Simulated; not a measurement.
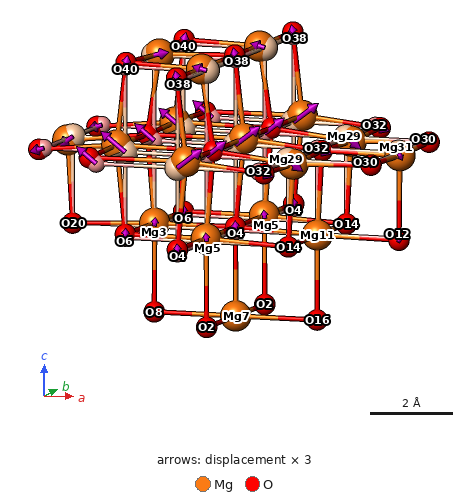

This is a constrained relaxation of a slab of composition MgO (cut from the Fm-3m phase). The starting structure is drawn faded, the final one solid; purple arrows show the displacements, magnified 3 times.

The picture is a ball-and-stick view of the atoms within 5.0 Å of the atom that moves most (axes of the 1 × 2 repeat of the cell, outlined in the plane, without the vacuum (origin shifted)), seen slightly off an axis.

Case: stripe over 1 of 3 cells, two steps. 12 atoms are held fixed.

Theory: DFT PBE, scalar-relativistic, plane waves, PAW. Settings: plane-wave cutoff 420 eV; k-point mesh 2 × 6 × 1; occupations gaussian; smearing width 0.05 eV; no spin polarisation; dipole correction; atoms relaxed in a fixed cell; force threshold 0.02 eV/Å; at most 45 steps.

Q: What happened in the run?

A: After 5 geometry steps the energy has fallen by 0.791 eV per cell of the calculation. The largest force component left free by the constraints goes from 1.6 to 0.0041 eV/Å. The largest moves, 0.28 Å, are those of Mg atoms. By element the largest moves are Mg 0.28 Å, O 0.22 Å. The lattice vectors keep their values. Among the contacts that change: Mg–O 2.127 → 2.524 Å, Mg–O 2.127 → 1.970 Å, Mg–O 2.127 → 2.221 Å, Mg–O 2.127 → 2.034 Å. Among the angles between lasting bonds that change: Mg–O–Mg 90.0° → 105.0°, Mg–O–Mg 180.0° → 166.3°, O–Mg–O 90.0° → 102.6°.

Run time: a run of the PBE relaxation behind this (40 atoms in its input) took 3.3 min on 4 threads of Intel Xeon Platinum 8488C (Sapphire Rapids), with a peak memory of 4 GiB. Command: `dft run input.yaml --threads 4 --pin off --max-ram 11264MiB --backend cpu --events-out ev --progress --plain --runs-dir out`. The host was shared, so the time is rough. The program was a development build.
